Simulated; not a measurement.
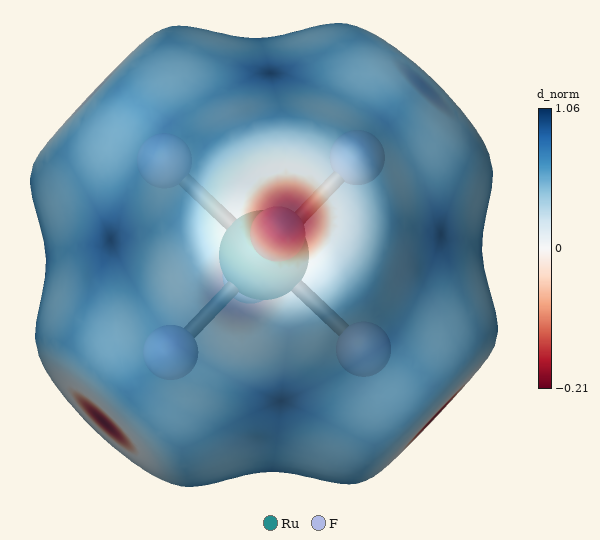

Hirshfeld surface computed for the RuF6 molecule in RuF6 (Im-3m, No. 229), coloured by d_norm.

The surface is where the fragment's share of the procrystal density (the sum of the densities of spherically averaged neutral Hartree-Fock atoms) equals one half. d_i and d_e are the distances from the surface to the nearest nucleus inside and outside; d_norm adds both, each measured against its van der Waals radius (Alvarez: Ru 2.46 Å, F 1.46 Å), so red marks contacts shorter than the sum of radii, white equal and blue longer. From Rb on the atoms have core potentials, so only their outer electrons count.

Origin of the cell: the input geometry of an electronic-structure calculation (not necessarily at equilibrium).

```cif
data_structure
_symmetry_space_group_name_H-M 'P 1'
_symmetry_Int_Tables_number 1
_cell_length_a 6.2739
_cell_length_b 6.2739
_cell_length_c 6.2739
_cell_angle_alpha 90.000
_cell_angle_beta 90.000
_cell_angle_gamma 90.000
_cell_volume 246.96
loop_
_atom_site_label
_atom_site_type_symbol
_atom_site_fract_x
_atom_site_fract_y
_atom_site_fract_z
_atom_site_occupancy
Ru1 Ru 0.00000 0.00000 0.00000 1
F1 F 0.29155 0.00000 0.00000 1
F2 F 0.70845 0.00000 0.00000 1
F3 F 0.00000 0.29155 0.00000 1
F4 F 0.00000 0.70845 0.00000 1
F5 F 0.00000 0.00000 0.29155 1
F6 F 0.00000 0.00000 0.70845 1
Ru2 Ru 0.50000 0.50000 0.50000 1
F7 F 0.79155 0.50000 0.50000 1
F8 F 0.20845 0.50000 0.50000 1
F9 F 0.50000 0.79155 0.50000 1
F10 F 0.50000 0.20845 0.50000 1
F11 F 0.50000 0.50000 0.79155 1
F12 F 0.50000 0.50000 0.20845 1
```

Question: Which contact with the surroundings is the closest relative to the atoms' sizes?

Answer: F···F at 2.62 Å, 90 % of the sum of the van der Waals radii.

Question: How is the surface shared among contacts (both directions of a pair summed)?

Answer: F···F 100 %.

Question: Give the size and shape of the surface.

Answer: It encloses about 119 Å³, has an area of about 123 Å² and a globularity of 0.95 (1 for a sphere).

Time and hardware: the PBEsol single point behind this (7 atoms in its input) took 16 s (wall time) on one thread (processor not recorded). Launch command: `dft run input.yaml --threads 1 --pin off --max-ram 2560MiB --backend cpu --events-out ev --progress --plain --runs-dir out`. The program was a development build.
